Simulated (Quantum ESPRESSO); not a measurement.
## Energy of MgO along an even scaling of the cell

System: MgO (2 atoms in the cell).
Method: Kohn-Sham DFT of a periodic cell, PBE, SSSP 1.3 efficiency PBE, no spin polarisation (Quantum ESPRESSO 7.5).

The 7 runs differ only in the geometry, by an even scaling of the cell at fixed fractional positions. The structure derives from a Materials Project entry.

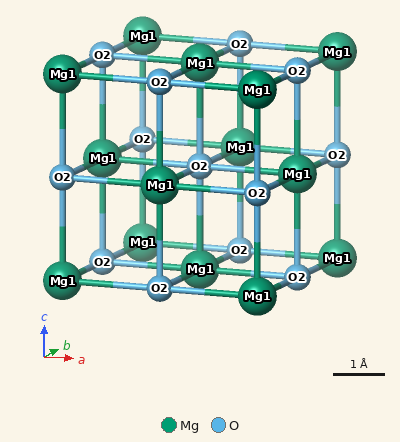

Figure 1. The structure of run 4 (ball-and-stick view of the cell 4 times as large as that of the calculation, set on its symmetry axes, seen slightly off an axis; atoms are numbered from 1 in the order of the input).

### Input of run 4
```
&CONTROL
  calculation = 'scf'
  prefix = 'pwscf'
  outdir = './tmp'
  pseudo_dir = './pseudo'
  tprnfor = .true.
  tstress = .true.
  disk_io = 'nowf'
/
&SYSTEM
  ibrav = 0
  nat = 2
  ntyp = 2
  ecutwfc = 55
  ecutrho = 440
  nbnd = 9
  occupations = 'smearing'
  smearing = 'fd'
  degauss = 0.00367493
/
&ELECTRONS
  conv_thr = 4d-10
  electron_maxstep = 120
  mixing_beta = 0.5
/
ATOMIC_SPECIES
Mg    24.3050 Mg.pbe-n-kjpaw_psl.0.3.0.UPF
O     15.9990 O.pbe-n-kjpaw_psl.0.1.UPF
CELL_PARAMETERS angstrom
   0.0000000000    2.0970013927    2.0970013927
   2.0970013927    0.0000000000    2.0970013927
   2.0970013927    2.0970013927    0.0000000000
ATOMIC_POSITIONS crystal
Mg     0.0000000000    0.0000000000    0.0000000000
O      0.5000000000    0.5000000000    0.5000000000
K_POINTS automatic
11 11 11 0 0 0
```

Command:
```bash
OMP_NUM_THREADS=1 pw.x -in pw.in > pw.out
```

Run 5 differs from it as follows:
```diff
-   0.0000000000    2.0970013927    2.0970013927
-   2.0970013927    0.0000000000    2.0970013927
-   2.0970013927    2.0970013927    0.0000000000
+   0.0000000000    2.1108892239    2.1108892239
+   2.1108892239    0.0000000000    2.1108892239
+   2.1108892239    2.1108892239    0.0000000000
```

### Results, with one run withheld

| run | volume per atom (Å³) | free energy per atom, from the lowest run given (meV) | pressure (GPa) | gap on the mesh (eV) |
| --- | --- | --- | --- | --- |
| 1 | 8.668 | 50.52 | 18.94 | 5.48 |
| 2 | 8.853 | 31.20 | 14.31 | 5.26 |
| 3 | 9.037 | 16.95 | 10.13 | 5.05 |
| 4 | 9.221 | 7.28 | 6.35 | 4.85 |
| 5 | 9.406 | ? | ? | ? |
| 6 | 9.590 | 0.00 | −0.16 | 4.47 |
| 7 | 9.775 | 1.63 | −2.96 | 4.29 |

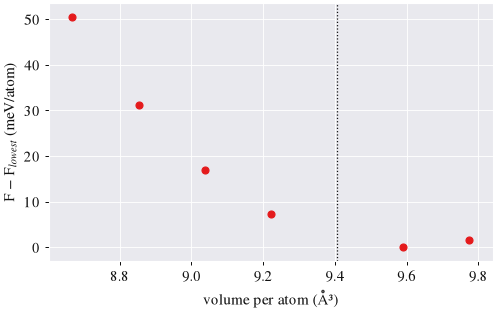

Figure 2. Free energy per atom of the runs given; the dotted line marks run 5.

Fit the runs given and predict run 5.

A cubic polynomial in V^(−2/3) (the Birch–Murnaghan form), fitted to the 6 runs given, misses them by at most 0.02 meV per atom. With x = V^(−2/3) − 0.22814 Å⁻², it reads F = 9.2189 + 2797.9 x + 2.1177e+05 x² − 5996.4 x³ (meV per atom). At run 5 it gives 1.74 meV per atom, and the run itself gives 1.77. The slope of the fit gives a pressure −dF/dV of 3.12 GPa there, and the run prints 2.93 GPa. The two needn't agree exactly: the fit is approximate, and the printed stress carries an error of its own. The fit has its minimum at 9.590 Å³ per atom, where V d²F/dV² gives 154 GPa: the bulk modulus at this level, since symmetry fixes the shape and the positions. The gap on the mesh goes, without turning, from 5.48 eV in run 1 to 4.29 eV in run 7; run 5 has 4.66 eV. These are gaps of this functional on this mesh, which can miss the band edges; they aren't the measured gap.

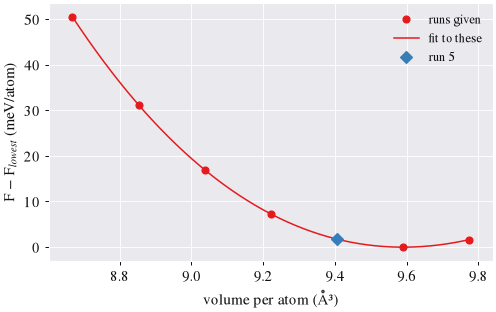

Figure 3. The fit and the withheld run.

### Some lines of the output (run 5)
```
[...]
     number of k points=    56  Fermi-Dirac smearing, width (Ry)=  0.0037
     total energy              =     -75.41470134 Ry
     total energy              =     -75.52284310 Ry
     total energy              =     -75.53627496 Ry
     total energy              =     -75.53700569 Ry
     total energy              =     -75.53711631 Ry
     total energy              =     -75.53711888 Ry
     total energy              =     -75.53711902 Ry
     total energy              =     -75.53711904 Ry
     the Fermi energy is     7.6905 ev
!    total energy              =     -75.53711904 Ry
     The total energy is F=E-TS. E is the sum of the following terms:
     Computing stress (Cartesian axis) and pressure
          total   stress  (Ry/bohr**3)                   (kbar)     P=       29.33
```

Time and hardware: 7 timed runs behind this (PBE single point; inputs of 2 atoms) took 5.4 to 7.9 s of wall time each (median 7.6 s), on one thread of Arm Neoverse V2. The hosts were shared with other jobs, which can slow a run.
